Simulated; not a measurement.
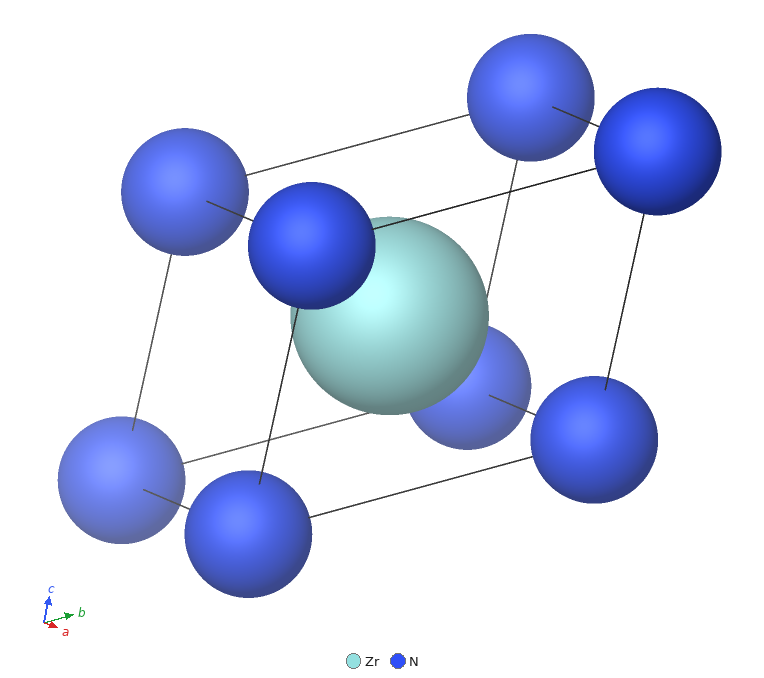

Crystal structure, spheres-only style, seen slightly off an axis. Atoms at the boundary of the simulation cell (the box) are drawn once for each face, edge or corner they touch.

The program read this input:
```yaml
crystal:
  lattice:
    - [0.0, 2.2973735941, 2.2973735941]
    - [2.2973735941, 0.0, 2.2973735941]
    - [2.2973735941, 2.2973735941, 0.0]
  atoms:
    - { symbol: Zr, position: [0.5, 0.5, 0.5] }
    - { symbol: "N", position: [0.0, 0.0, 0.0] }
basis:
  ecutwfc: 420
kpoints:
  mp_grid: { grid: [16, 16, 16] }
  band_path:
    path:
      - [[0.0, 0.0, 0.0], [0.5, 0.0, 0.5], [0.625, 0.25, 0.625]]
      - [[0.375, 0.375, 0.75], [0.0, 0.0, 0.0], [0.5, 0.5, 0.5], [0.5, 0.25, 0.75], [0.5, 0.0, 0.5]]
    npoints: 14
hamiltonian:
  xc: pbesol
scf:
  occupations: { method: gaussian, width: 0.1 }
  n_extra_bands: 6
output:
  forces: true
  stress: true
  eigenvalues: true
  populations: true
  dos: { projected: true, de: 0.02, nscf_kmesh: { grid: [24, 24, 24] } }
  bader: true
  write_density: true
  write_potential: true
  elf: true
  volumetric_format: npy
```
Run as:
```sh
dft run input.yaml --threads 1 --pin off --max-ram 2560MiB --backend cpu --events-out ev --progress --plain --runs-dir out
```

Results below were computed with an electronic-structure code, DFT PBEsol, scalar-relativistic, plane waves, PAW; the settings were an energy cutoff of 420 eV, k-points on a 16×16×16 grid, Gaussian smearing of 0.1 eV, no spin polarisation.

What net charge does each kind of atom have (Bader)?

Answer. Zr +1.87 e; N -1.87 e.

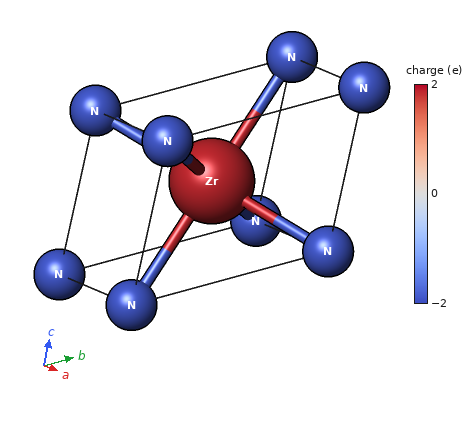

The atoms coloured by those charges.

The structure was taken from a structure as deposited in the Crystallography Open Database. Earlier steps of the study may have refined or changed the cell and positions. A calculation with the program used it as input.

At this level of theory the cell isn't at rest (stretched, at -7 GPa), so its distances can differ from those at equilibrium, the more so the softer the solid.

Run time: the PBEsol single point behind this (2 atoms in its input) took 24 s on one thread of Intel Xeon Platinum 8259CL (Skylake/Cascade Lake), with a peak memory of 0.41 GiB. The host was shared, and the program was a development build.
